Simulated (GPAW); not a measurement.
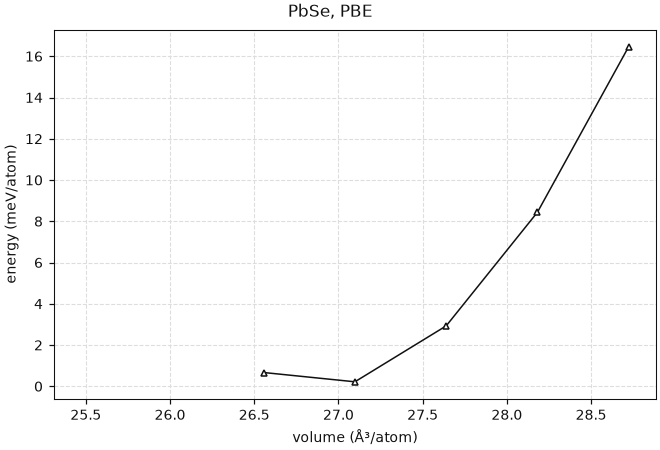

The plot gives the computed energy against volume for PbSe, space group Pm-3m (No. 221).

Cell as given: a = 3.784 Å, b = 3.784 Å, c = 3.784 Å, α = 90.00°, β = 90.00°, γ = 90.00°; 2 atoms.

How it was computed, with GPAW 26.7.0: PAW DFT in plane waves, on a grid or in atomic orbitals, no spin polarisation; energies at scaled volumes of the given cell, shape and fractions fixed, counted from the fit's minimum, third-order Birch-Murnaghan fit. Level: PBE.

k mesh 7×7×7; occupations Fermi–Dirac; smearing width 0.05 eV; potentials GPAW PAW data sets (gpaw data 1.2.1); wave cutoff 600 eV; program settings basis pw.

The points at volume 25.47 Å³/atom and 26.01 Å³/atom are left out of the plot. What values does the calculation give there?

| volume (Å³/atom) | energy (meV/atom) |
| --- | --- |
| 25.47 | 12.66 |
| 26.01 | 4.67 |

Note: spin-orbit coupling left out, heavy elements.

The PBE equation of state behind this (2 atoms in its input) took 62 s (wall time) on one thread of Intel Xeon Platinum 8581C (Emerald Rapids). The host was shared with other jobs.
